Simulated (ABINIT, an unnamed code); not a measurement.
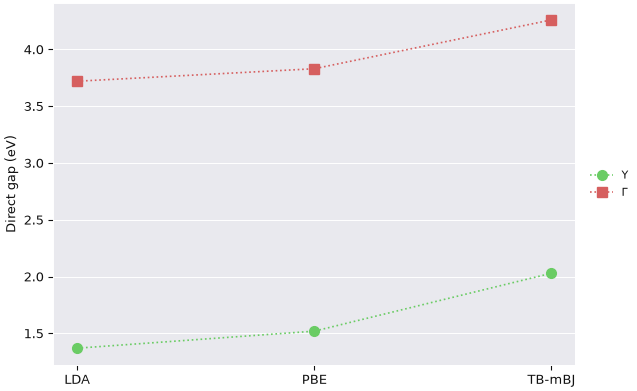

Direct gap at each named k point, by several methods on one cell of InSe, space group C2/m (No. 12), 4 atoms in the primitive cell; a = 6.18 Å, b = 6.18 Å, c = 5.07 Å, α = 108.68°, β = 108.68°, γ = 38.85°. All runs are without spin-orbit coupling and carry no moments. In reduced coordinates of the cell that was run, Y is (0, 0, −0.5). The smallest gap is indirect or lies off these points.

### How do the methods rank at Y?

From low to high: LDA 1.37, PBE 1.52, TB-mBJ 2.03 eV.

| method | program | Y (eV) | Γ (eV) |
| --- | --- | --- | --- |
| LDA | unnamed-code LAPW | 1.37 | 3.72 |
| PBE | unnamed-code LAPW | 1.52 | 3.83 |
| TB-mBJ | ABINIT | 2.03 | 4.26 |

Settings. LDA: all-electron LAPW, 7×7×6 k mesh, Fermi-Dirac smearing of 0.05 eV (unnamed code). PBE: all-electron LAPW, 7×7×6 k mesh, Fermi-Dirac smearing of 0.05 eV (unnamed code). TB-mBJ: JTH PAW LDA v2.0, 4×4×4 k mesh, 707 eV cutoff, Fermi-Dirac smearing of 0.05 eV (ABINIT 10.8.3 (patched build)).

These are three of the 4 methods that were run on this cell. The runs come from different programs and meshes, which adds differences of its own. Spin-orbit coupling is left out, which matters for In and Se. The cell comes from a database of computed structures, and whether it is the stable form of this composition wasn't checked. LDA, GGA and most meta-GGA functionals understate gaps. TB-mBJ: the constant c of TB-mBJ comes from the pseudo density here, which moves gaps by up to 0.3 eV between sets of potentials. TB-mBJ: the PAW data sets were made with another functional. Over all k points computed the smallest gap is 1.00 eV in LDA, 1.14 eV in PBE and 1.69 eV in TB-mBJ, and a mesh with an odd division can miss a smaller one.

Wall time of the runs with 4 atoms in the input: PBE single point in the unnamed code, 28 s on 2 threads of Intel Xeon 6975P-C (Granite Rapids); LDA single point in the unnamed code, 33 s on 2 threads of Intel Xeon Platinum 8488C (Sapphire Rapids). The times give a sense of scale, and aren't a controlled comparison. The hosts were shared, so the times are rough. The unnamed code was a development build.
